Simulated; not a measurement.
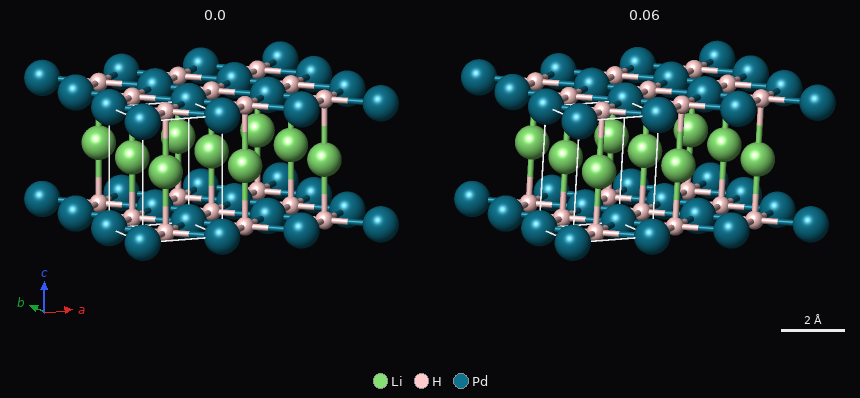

A crystal of LiHPd (set up in P4/mmm), under shear of c along a (cell held, atoms fixed by symmetry), with energies (extrapolated to zero smearing) counted from the relaxed crystal, which is the row at zero. The picture shows the first and the last member. The picture is a ball-and-stick view of the cell of the calculation, repeated 3 × 3 × 1 with one cell outlined, seen slightly off an axis.

Computed with an electronic-structure code: DFT PBEsol, scalar-relativistic, plane waves, PAW. (plane-wave cutoff 420 eV; k-point mesh 16 × 16 × 10; occupations gaussian; smearing width 0.1 eV; no spin polarisation)

```tsv
strain	energy (meV/atom)	a (Å)	c (Å)
0.0	0.00	2.754	3.938
0.01	0.09	2.754	3.938
0.02	0.37	2.754	3.938
0.03	?	?	?
0.04	1.47	2.754	3.941
0.06	3.30	2.754	3.945
```

Q: Estimate the missing row from the others, and compare with the calculation.

A: A parabola through three neighbouring rows (0.01, 0.02, 0.04) gives, with Lagrange weights, (−0.3333)(0.09) + (1.0000)(0.37) + (0.3333)(1.47) = 0.83 meV/atom. The calculation gives 0.83 meV/atom (a = 2.754 Å, c = 3.939 Å). The estimate is right to the digits shown.

The whole series:

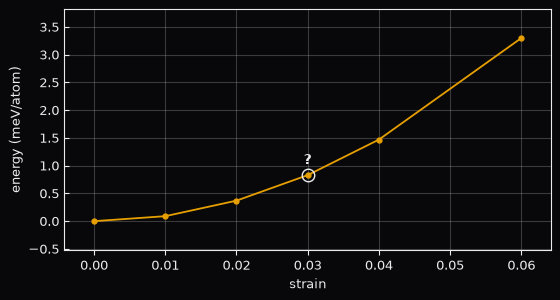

Run times: 5 of the runs behind this (PBEsol single point; inputs of 3 atoms) took 5.2 to 14 s of wall time each (median 14 s), on one thread (processor not recorded). The program was a development build.
